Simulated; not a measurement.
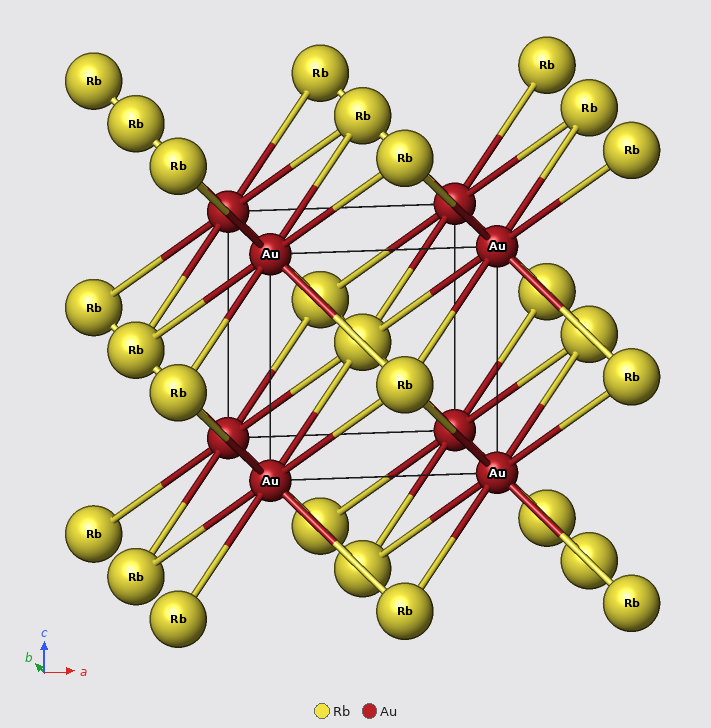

The structure above is drawn in ball-and-stick style and viewed slightly off an axis. Atoms at the boundary of the conventional unit cell (the box) are drawn once for each face, edge or corner they touch. Periodic images bonded to atoms of the box are shown as well.

RbAu, caesium chloride (CsCl, B2) type, space group Pm-3m (No. 221), a = 4.100 Å, b = 4.100 Å, c = 4.100 Å, α = 90.00°, β = 90.00°, γ = 90.00°. Origin of the cell: a structure listed in the Materials Project. Earlier steps of the study may have refined or changed the cell and positions. It was run through an electronic-structure code as a DFT input.

This one geometry was computed with an electronic-structure code (DFT, plane waves, PAW) at six levels of theory: r2SCAN, PBE, LC-wPBE, HSE06, PBE with spin-orbit coupling and LDA. It was relaxed beforehand with r2SCAN.

Q: Which level gives the highest pressure at this volume, and what does that say about its equilibrium volume?

A: Highest: PBE (1.0 GPa), LC-wPBE (0.9 GPa), HSE06 (1.2 GPa) and PBE with spin-orbit coupling (1.0 GPa), which points to the largest equilibrium volume. Lowest, with the smallest volume: LDA (-2.3 GPa). Levels within 0.5 GPa of each other can't be told apart.

Q: How does the band gap change with the level of theory?

A: LDA: a gap of 0.14 eV, indirect; PBE with spin-orbit coupling: a gap of 0.20 eV, indirect; PBE: a gap of 0.23 eV, indirect; HSE06: a gap of 0.34 eV, indirect; r2SCAN: a gap of 0.54 eV, indirect; LC-wPBE: a gap of 3.56 eV, indirect.

Q: Collect the results in a table.

A:
| level | cutoff (eV) | k-mesh of the run's cell | gap (eV) | pressure (GPa) |
| --- | --- | --- | --- | --- |
| r2SCAN | 500 | 6×6×6 | 0.54 | 0.0 |
| PBE | 420 | 6×6×6 | 0.23 | 1.0 |
| LC-wPBE | 420 | 4×4×4 | 3.56 | 0.9 |
| HSE06 | 420 | 4×4×4 | 0.34 | 1.2 |
| PBE with spin-orbit coupling | 420 | 6×6×6 | 0.20 | 1.0 |
| LDA | 420 | 6×6×6 | 0.14 | -2.3 |

Gaps are taken on the k-mesh, the band path or extra points of each run.

Run times: 6 timed runs behind this (inputs of 2 atoms) took 0.93 to 22 s of wall time each (median 3.4 s), on 2 threads of Intel Xeon Platinum 8488C (Sapphire Rapids). For example: LDA single point, 0.93 s; PBE band structure, 1.2 s; r2SCAN single point, 2.2 s; LC-wPBE single point, 13 s; HSE06 single point, 22 s. Launch command: `dft run input.yaml --threads 2 --pin off --max-ram 2211MiB --backend cpu --events-out ev --progress --plain --runs-dir out`. This isn't a like-for-like benchmark. The hosts were shared, so the times are rough. The program was a development build.
